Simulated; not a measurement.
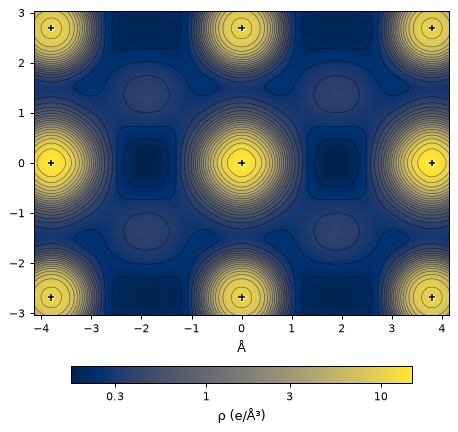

The valence pseudo-density on a plane through atoms (crosses mark nuclei in the plane).

Level of theory: Kohn-Sham DFT of a periodic cell, PBEsol, built-in PAW.

Candidates:
A. K, a = 5.22 Å, b = 5.22 Å, c = 5.22 Å, α = 90.00°, β = 90.00°, γ = 90.00°. Space group Im-3m; a cell that goes back to a database of computed crystals (as listed there, or changed since), not necessarily the ambient phase.
B. Pt$_{2}$W, a = 2.75 Å, b = 3.92 Å, c = 8.31 Å, α = 90.00°, β = 90.00°, γ = 90.00°. Space group Immm; a cell that goes back to a database of computed crystals (as listed there, or changed since), not necessarily the ambient phase.
C. TiRh$_{3}$, a = 3.80 Å, b = 3.80 Å, c = 3.80 Å, α = 90.00°, β = 90.00°, γ = 90.00°. Space group Pm-3m.

Which candidate gave the map?

Candidate C: TiRh$_{3}$ on the (101) plane of the conventional cell, which holds Rh and Ti. Ti–Rh (2.69 Å): ρ at the midpoint is about 0.32 e/Å³.

Run times: 3 timed runs behind this took 2.3 to 5.5 s of wall time each, on 2 threads of Intel Xeon 6975P-C (Granite Rapids) or Intel Xeon Platinum 8488C (Sapphire Rapids). The hosts were shared, so the times are rough. The program was a development build.
